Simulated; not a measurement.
SnP

Input file:

```
crystal:
  lattice:
    - [-1.9624721433, 1.9624721433, 3.1393965254]
    - [1.9624721433, -1.9624721433, 3.1393965254]
    - [1.9624721433, 1.9624721433, -3.1393965254]
  atoms:
    - { symbol: Sn, position: [0.0008848928, 0.0008848928, 0.0] }
    - { symbol: P, position: [0.4271151072, 0.4271151072, 0.0] }
basis:
  ecutwfc: 420
kpoints:
  mp_grid: { grid: [20, 20, 20] }
hamiltonian:
  xc: pbe
scf:
  occupations: { method: gaussian, width: 0.1 }
output:
  forces: true
  stress: true
  eigenvalues: true
  write_density: true
  write_potential: true
  elf: true
  volumetric_format: npy
relax:
  adjacent_minimum: "off"
  f_tol: 0.01
  max_steps: 30
  cell: { stress_tol: 0.1, fix: [volume] }
```

Run with:

```sh
dft run input.yaml --threads 1 --pin off --max-ram 2560MiB --backend cpu --events-out ev --progress --plain --runs-dir out
```

Below, planes, directions and counts refer to the conventional cell (a = 3.91 Å, b = 3.91 Å, c = 6.32 Å, α = 90.00°, β = 90.00°, γ = 90.00°).

The fields are those of the relaxed geometry.

Space group I4mm; a structure taken from a database or generated by program, which may or may not match a known phase; changed on purpose from its base cell (volume × 1.06, shape and atoms relaxed); computed pressure about −3 GPa in this cell; computed without spin polarisation.

All numbers below come from DFT PBE, scalar-relativistic, plane waves, PAW.

> What will maps of the valence pseudo-density and electron localisation function show?

Sn–P (2.67 Å): the density is about 0.4 e/Å³ at the midpoint; the ELF peaks at about 0.90 in the valence shell of P, 0.9 Å from its nucleus, and is about 0.65 at the midpoint.
Sn–P (2.81 Å): ρ at the midpoint is about 0.31 e/Å³; the ELF peaks at about 0.85 in the valence shell of P, 0.8 Å from its nucleus, and is about 0.55 at the midpoint.

> Metal or insulator at this level of theory?

It is metallic or semimetallic at this level of theory: no gap opens.

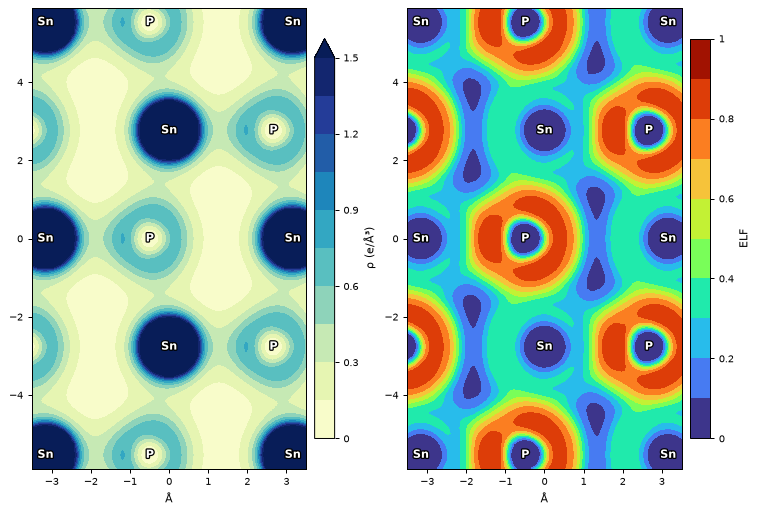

Computed valence pseudo-density and electron localisation function on the (11̄0) plane of the conventional cell, in this order. 

The PBE fixed-volume relaxation behind this (2 atoms in its input) needed 2.9 min (wall time) on one thread of Intel Xeon at 2.7 GHz, with a peak memory of 0.83 GiB. The host was shared, and the program was a development build.
